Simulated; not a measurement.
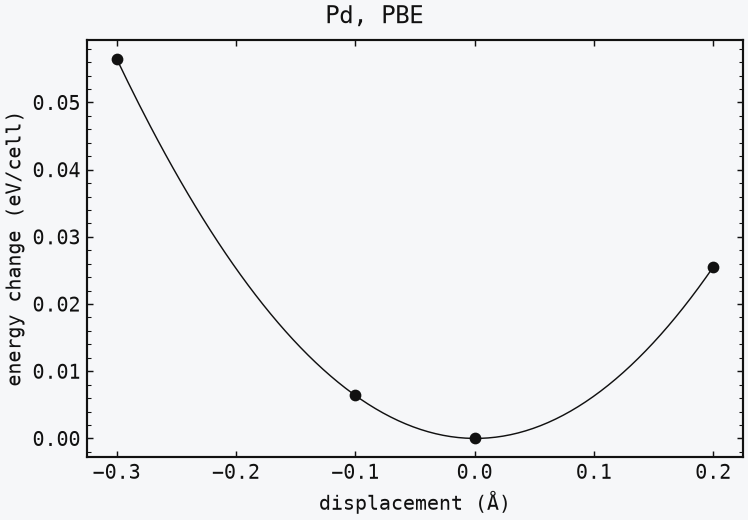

Computed with an electronic-structure code: one atom of a crystal moved along a line, all else fixed, by plane-wave density functional theory with PAW datasets, free energies less that of the undisturbed cell; scalar-relativistic. Level: PBE, no spin polarisation.

wave cutoff 420 eV; k mesh 18×18×6; occupations Gaussian; smearing width 0.15 eV; k shift (0, 0, 0) (mesh steps); start relaxed; moved atom 2; direction (−0.5, −0.866, 0) (Cartesian unit vector).

Starting cell:
```
CELL_PARAMETERS angstrom
2.77971 0.00000 0.00000
-1.38986 2.40730 0.00000
0.00000 0.00000 9.17869
ATOMIC_POSITIONS crystal
Pd 0.00000 0.00000 0.00000
Pd 0.33333 0.66667 0.25000
Pd 0.00000 0.00000 0.50000
Pd 0.66667 0.33333 0.75000
```

**Figure.** Energy change against displacement for Pd, space group P6_3/mmc (No. 194).

The energy rises on both sides of the starting structure, which is therefore the lowest of these points. The energy change is 0.0565 eV/cell at displacement −0.3 Å and 0.0255 eV/cell at 0.2 Å; the lowest computed point is at displacement 0.0 Å (0.0000 eV/cell), and no other minimum shows among the points.

Timing: 4 of the runs behind this (PBE single point; inputs of 4 atoms) needed 14 s to 2.6 min of wall time each, on one thread of Arm Neoverse V2. Launch command: `dft run input.yaml --threads 1 --pin off --max-ram 2560MiB --backend cpu --events-out ev --progress --plain --runs-dir out`. The hosts were shared, so the times are rough. The program was a development build.
